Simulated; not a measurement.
System: a (001) slab cut from AlN (P6_3mc), ended by Al above and N below, 12 atoms in the cell.

```xyz
12
Lattice="3.1302 0.0000 0.0000 -1.5651 2.7109 0.0000 0.0000 0.0000 28.1394" Properties=species:S:1:pos:R:3 pbc="T T T"
N     0.0000    1.8072    7.5000
Al    1.5651    0.9036    8.0944
N     1.5651    0.9036   10.0090
Al    0.0000    1.8072   10.6034
N     0.0000    1.8072   12.5180
Al    1.5651    0.9036   13.1124
N     1.5651    0.9036   15.0270
Al    0.0000    1.8072   15.6214
N     0.0000    1.8072   17.5360
Al    1.5651    0.9036   18.1304
N     1.5651    0.9036   20.0449
Al    0.0000    1.8072   20.6394
```

DFT PBE, scalar-relativistic, plane waves, PAW, no spin polarisation, 9×9×1 k mesh, 360 eV cutoff.

What does the potential across the slab give for the work function?

The work function is 4.39 eV at the right face and 7.52 eV at the left. The vacuum level is 3.13 eV higher at the left than at the right, so the slab carries a dipole along its normal; the ramp in the vacuum, at or near the edge of the plot, is the dipole correction that keeps each side flat. The outermost atoms are 13.1 Å apart, which leaves 15.0 Å of vacuum in a cell 28.1 Å high.

The atoms aren't at rest in this cell (largest force 2.1 eV/Å), so the relaxed material can differ.

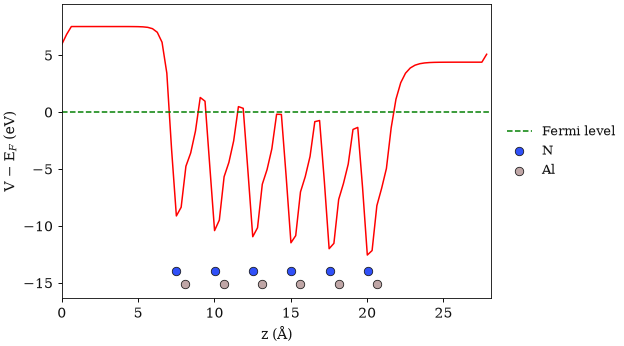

Plane-averaged electrostatic potential energy of an electron across the slab; circles at the bottom mark the heights of the atoms.

Timing: the PBE single point behind this (12 atoms in its input) needed 4 s of wall time on one thread of virtual AMD Turin (Zen 5), with a peak memory of 0.4 GiB. Launch command: `dft run input.yaml --threads 1 --pin off --max-ram 2560MiB --backend cpu --events-out ev --progress --plain --runs-dir out`. The host was shared, and the program was a development build.
